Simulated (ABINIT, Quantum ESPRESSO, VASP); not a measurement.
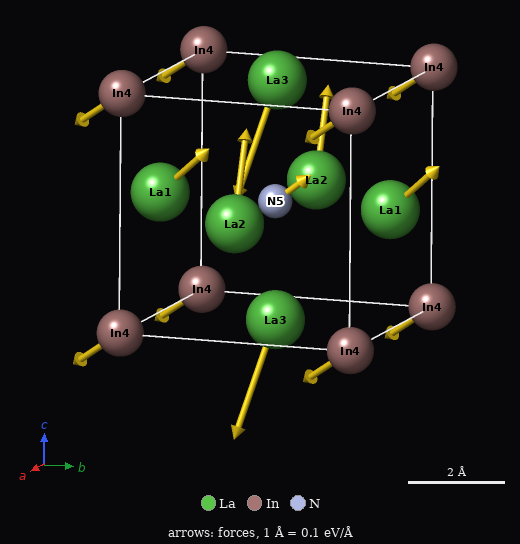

La3InN (5 atoms) with its atoms moved off their places at random, by some hundredths of an ångström. The arrows are the forces from VASP (PBE potentials, release 64 La, In_d, N). The parent cell is a structure as deposited in the Crystallography Open Database.

```
La In N
1.0
     5.12750    0.00000    0.00000
     0.00000    5.12750    0.00000
     0.00000    0.00000    5.12750
La In N
3 1 1
Direct
  0.50140 0.99756 0.49944
  0.00307 0.49908 0.49588
  0.49983 0.50168 0.00382
  0.00469 0.00669 0.00393
  0.50152 0.49729 0.49825
```

The same cell was run in three programs or potential sets. Alike in all runs: functional PBE; k mesh 5 × 5 × 5 on the run's cell of 5 atoms; occupations fermi-dirac, width 0.05 eV; no spin polarisation; no spin-orbit coupling. The table gives the size of the force on four of the five atoms, with the net force on the cell removed.

```tsv
program	force on La1 (eV/Å)	force on La2 (eV/Å)	force on La3 (eV/Å)	force on In4 (eV/Å)
VASP (PBE potentials, release 64 La, In_d, N)	0.125	0.151	0.209	0.119
Quantum ESPRESSO (SSSP 1.3 efficiency)	?	?	?	?
ABINIT (JTH PAW PBE v2.0)	0.130	0.152	0.213	0.129
```

> Estimate the row of Quantum ESPRESSO (SSSP 1.3 efficiency).

0.127 eV/Å on La1, 0.153 eV/Å on La2, 0.215 eV/Å on La3 and 0.120 eV/Å on In4. The medians of the other rows are 0.127, 0.152, 0.211, 0.124 eV/Å.

> How well do the programs agree?

The force on La3, the largest, spans 0.209 to 0.215 eV/Å. Against the median force vectors, the rows deviate by 0.003 eV/Å rms as a rule, and ABINIT (JTH PAW PBE v2.0) most, by 0.007 eV/Å. With one functional throughout, the spread comes from potentials, basis sets and numerical settings. Deviations count direction as well as size.

Wall time of the runs with 5 atoms in the input: PBE single point in Quantum ESPRESSO, 16 min on one thread of Arm Neoverse V1. The hosts were shared with other jobs, which can slow a run. The version of Quantum ESPRESSO was 7.5.
